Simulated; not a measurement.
The coordinates of a crystal:

```
Al Cu
1.0
     4.14321    0.00000    0.00000
    -2.07160    3.58812    0.00000
     0.00000    0.00000    5.03736
Al Cu
3 2
Direct
  0.00000 0.00000 0.00000
  0.33333 0.66667 0.34980
  0.66667 0.33333 0.65020
  0.33333 0.66667 0.83990
  0.66667 0.33333 0.16010
```

Q: What would you see if this were drawn?

A: This is Al₃Cu₂. The lattice is primitive hexagonal and the space group P-3m1 (No. 164). Cell content 3 Al, 2 Cu; Z = 1. The neighbours of Cu are eight Al in a cubic arrangement at 2.47 to 2.58 Å. Al takes two kinds of site: 1a with six Cu at 2.52 Å; 2d with five Cu at 2.47 to 2.58 Å. Not all metal-metal contacts are counted. The bonds build a three-dimensional framework.

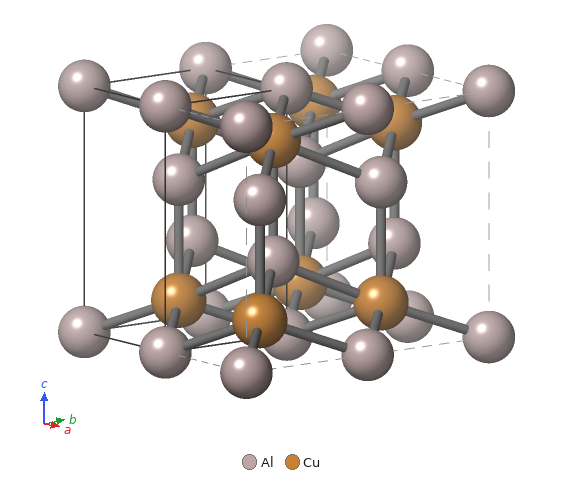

Ball-and-stick drawing of the structure, looking slightly off an axis. The solid frame is a single conventional unit cell within a 2×2×1 block.

Starting structure: a structure listed in the Materials Project. It was relaxed at fixed volume with the program, DFT r2SCAN, scalar-relativistic, plane waves, PAW.

A run of the r2SCAN fixed-volume relaxation behind this (5 atoms in its input) took 2 min of wall time on one thread of Arm Neoverse V1, with a peak memory of 0.72 GiB. The host was shared, so the time is rough. The program was a development build.
